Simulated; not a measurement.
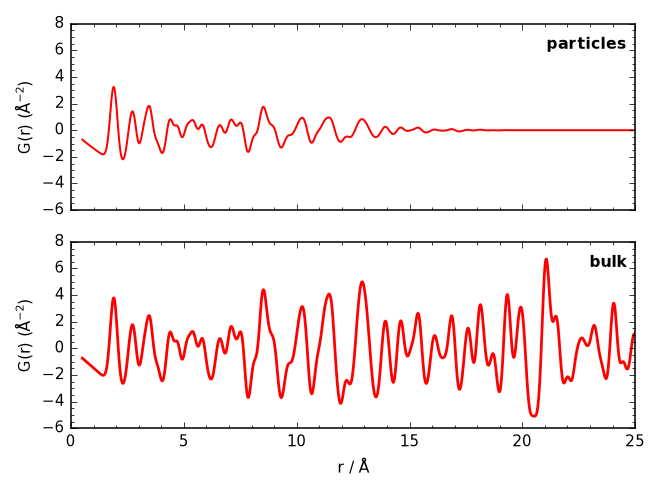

Simulated X-ray pair distribution function, G(r) = R(r)/r − 4πρ₀r, summed over the atomic distances of the structure with each pair weighted by the product of the atomic numbers (X-ray weights at Q = 0); every distance is a Gaussian of σ = 0.15 Å, for spherical particles of Al₂O₃ with the bulk structure: the bulk G(r) is multiplied by the envelope of a sphere of diameter D, 1 − 3r/2D + r³/2D³, with no surface relaxation. The number density is 0.118 atoms per Å³. Basis of the simulation: the geometry relaxed with DFT, PAW plane waves, r2scan.

### How large are the particles?

About 20 Å (2.0 nm): the signal is half of the bulk amplitude at r ≈ 6.9 Å and vanishes at r = D, fading from view somewhat earlier.

### Roughly how many atoms does one particle hold?

About 490 (number density 0.118 Å⁻³ times πD³/6).

The run behind this (10 atoms in its input) needed 3.2 min on 2 threads (processor not recorded). The command was `dft run input.yaml --threads 2 --pin off --max-ram 2560MiB --backend cpu --events-out ev --progress --plain --runs-dir out`. The program was a development build.
